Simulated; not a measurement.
```
Al Cu
1.0
     0.00000    0.00000    2.88473
     4.12116    0.00000    0.00000
     0.00000    4.12116    0.00000
Al Cu
2 1
Direct
  0.50000 0.50000 0.00782
  0.50000 0.00000 0.46554
  0.00000 0.00000 0.01131
```

Space group Pmm2; a point of a scan over the structure, not its minimum; a structure from a database of computed crystals, not necessarily the ambient phase; changed on purpose from its base cell (mode 9 frozen in at -0.142 Å, equal normal strain along x and y +0.0000); not relaxed (largest force 1.7 eV/Å); computed without spin polarisation; PAW files of the earlier set (soft_1).

All numbers below come from DFT PBE, scalar-relativistic, plane waves, PAW.

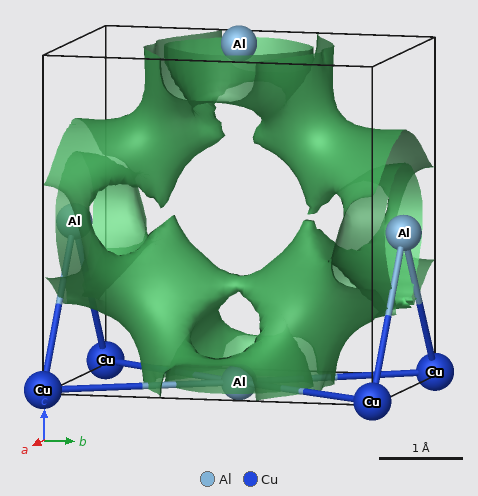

Al2Cu. Isosurface of the electron localisation function at 0.55 (green), seen slightly off an axis. Only the valence region is drawn (cores and ρ < 0.01 e/Å³ removed). Sticks mark near contacts.

**What do the ELF domains correspond to?**

The surface consists of one network that runs through the whole crystal, counted in one cell of 3 atoms. Any copies at cell faces, edges or corners count once.

Values along some short contacts:
Al–Cu (2.36 Å): the ELF peaks at about 0.60 between the atoms. Al–Cu (2.52 Å): the ELF peaks at about 0.65 between the atoms.

**Does the calculation make it a metal, or give it a gap?**

It is metallic or semimetallic at this level of theory: no gap opens.

Timing: the PBE single point behind this (3 atoms in its input) took 41 s on 2 threads of Arm Neoverse N1, with a peak memory of 0.58 GiB. Launch command: `dft run input.yaml --threads 2 --pin off --max-ram 4096MiB --backend cpu --events-out ev --progress --plain --runs-dir out`. The host was shared with other jobs. The program was a development build.
